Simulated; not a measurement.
System: BaZrO3.

```
CELL_PARAMETERS angstrom
8.45362 0.00000 0.00000
0.00000 -8.45362 0.00000
0.00000 0.00000 -8.45362
ATOMIC_POSITIONS crystal
Ba 0.00000 0.00000 0.00000
Ba 0.00000 0.00000 0.50000
Ba 0.00000 0.50000 0.00000
Ba 0.00000 0.50000 0.50000
Ba 0.50000 0.00000 0.00000
Ba 0.50000 0.00000 0.50000
Ba 0.50000 0.50000 0.00000
Ba 0.50000 0.50000 0.50000
Zr 0.25000 0.25000 0.25000
Zr 0.25000 0.25000 0.75000
Zr 0.25000 0.75000 0.25000
Zr 0.25000 0.75000 0.75000
Zr 0.75000 0.25000 0.25000
Zr 0.75000 0.25000 0.75000
Zr 0.75000 0.75000 0.25000
Zr 0.75000 0.75000 0.75000
O 0.25000 0.50000 0.25000
O 0.25000 0.50000 0.75000
O 0.25000 0.00000 0.25000
O 0.25000 0.00000 0.75000
O 0.75000 0.50000 0.25000
O 0.75000 0.50000 0.75000
O 0.75000 0.00000 0.25000
O 0.75000 0.00000 0.75000
O 0.25000 0.25000 0.50000
O 0.25000 0.25000 0.00000
O 0.25000 0.75000 0.50000
O 0.25000 0.75000 0.00000
O 0.75000 0.25000 0.50000
O 0.75000 0.25000 0.00000
O 0.75000 0.75000 0.50000
O 0.75000 0.75000 0.00000
O 0.50000 0.25000 0.25000
O 0.50000 0.25000 0.75000
O 0.50000 0.75000 0.25000
O 0.50000 0.75000 0.75000
O 0.00000 0.25000 0.25000
O 0.00000 0.25000 0.75000
O 0.00000 0.75000 0.25000
O 0.00000 0.75000 0.75000
```

Space group Pm-3m; a cell that goes back to a database of computed crystals (as listed there, or changed since), not necessarily the ambient phase.

Computed with DFT PBE, scalar-relativistic, plane waves, PAW.

**What can the converged valence pseudo-density and electron localisation function tell about the bonding?**

Zr–O (2.11 Å): ρ is about 0.65 e/Å³ halfway; the ELF peaks at about 0.85 in the valence shell of O, 0.6 Å from its nucleus, and drops to about 0.20 between the two atoms: no localised pair shows between them.
Ba–O (2.99 Å): the density is about 0.14 e/Å³ at the midpoint; the ELF is about 0.10 at the midpoint: a largely ionic contact.

**Does the calculation make it a metal, or give it a gap?**

It is gapped, with a Kohn–Sham gap of 4.0 eV at the computed k-points (the band edges may lie off the mesh, which would make the gap smaller).

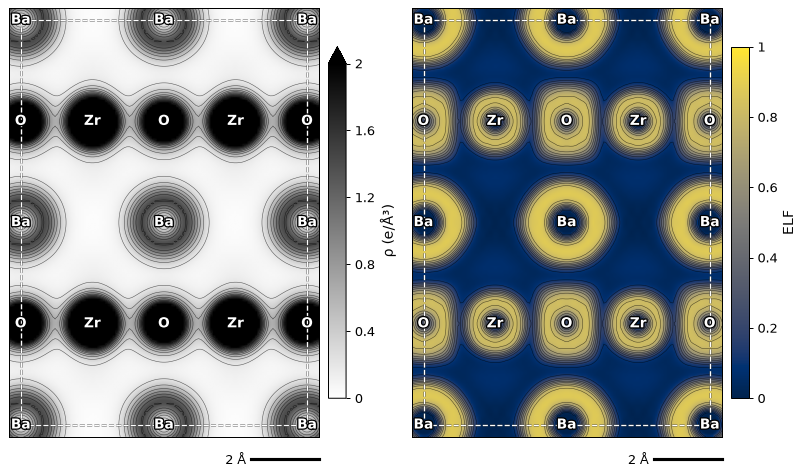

Computed valence pseudo-density and electron localisation function on the (101) plane of the calculation cell, in this order. 

The density is the valence pseudo-density of a PAW calculation; it isn't the true density close to the nuclei.

A run of the PBE single point behind this (40 atoms in its input) took 5.3 s of wall time on 4 threads of Arm Neoverse V1, with a peak memory of 0.98 GiB. The command was `dft run input.yaml --threads 4 --pin off --max-ram 6144MiB --backend cpu --events-out ev --progress --plain --runs-dir out`. The host was shared, so the time is rough. The program was a development build.
